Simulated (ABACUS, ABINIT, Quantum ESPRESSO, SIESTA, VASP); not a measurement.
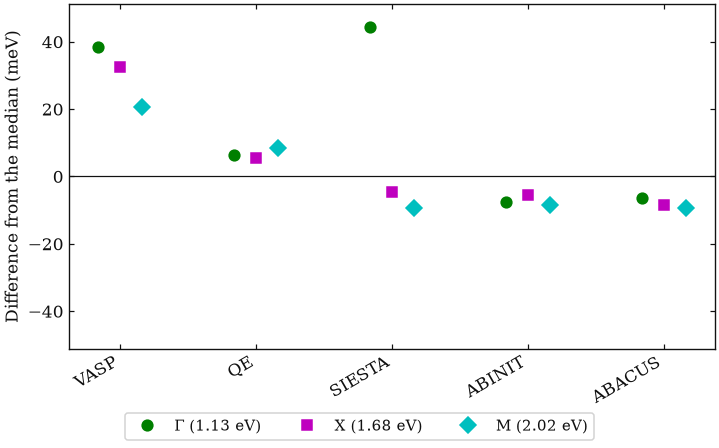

Lowest conduction level at each named k point, counted from the valence-band top at X, for GeS2, space group P4_2/nmc, 6 atoms in the cell; a = 3.487 Å, c = 11.380 Å (tetragonal axes). Five programs ran PBE (no spin polarisation, no spin-orbit coupling) on the same cell and 8×8×3 k mesh. The plot shows each result less the median of the plane-wave runs, which the legend gives.

> What spread should one expect between these programs?

The plane-wave programs (VASP, Quantum ESPRESSO, ABINIT and ABACUS) agree within 47 meV at these points. SIESTA departs by up to +44 meV (at Γ).

```
         program         kind  valence electrons  Γ (eV)  X (eV)  M (eV)
            VASP  plane waves                 52   1.173   1.714   2.038
Quantum ESPRESSO  plane waves                 52   1.141   1.687   2.026
          SIESTA  local basis                 52   1.179   1.677   2.008
          ABINIT  plane waves                 52   1.127   1.676   2.009
          ABACUS  plane waves                 52   1.128   1.673   2.008
```

Settings. VASP PAW PBE potentials, release 64 (Ge_d, S), 520 eV cutoff, Fermi-Dirac smearing of 0.05 eV (VASP). SSSP 1.3 efficiency PBE, 748 eV cutoff, Fermi-Dirac smearing of 0.05 eV (Quantum ESPRESSO 7.5). PseudoDojo 0.4 standard (PBE files), Fermi-Dirac smearing of 0.05 eV (SIESTA 5.4.2). JTH PAW PBE v2.0, 599 eV cutoff, Fermi-Dirac smearing of 0.05 eV (ABINIT 10.8.3 (patched build)). PseudoDojo NC SR 0.4.1 PBE standard, 1075 eV cutoff, Fermi-Dirac smearing of 0.05 eV (ABACUS 3.10.1).

Spin-orbit coupling is left out, which matters for Ge. LDA, GGA and most meta-GGA functionals understate gaps. Most measured crystals of this composition in the Crystallography Open Database have another space group (No. 14). SIESTA: the basis of atomic orbitals isn't converged, which shifts gaps and empty levels.

Wall-clock times with 6 atoms in the input: PBE single point in Quantum ESPRESSO, 2.8 min on one thread. The hosts were shared with other jobs, which can slow a run.
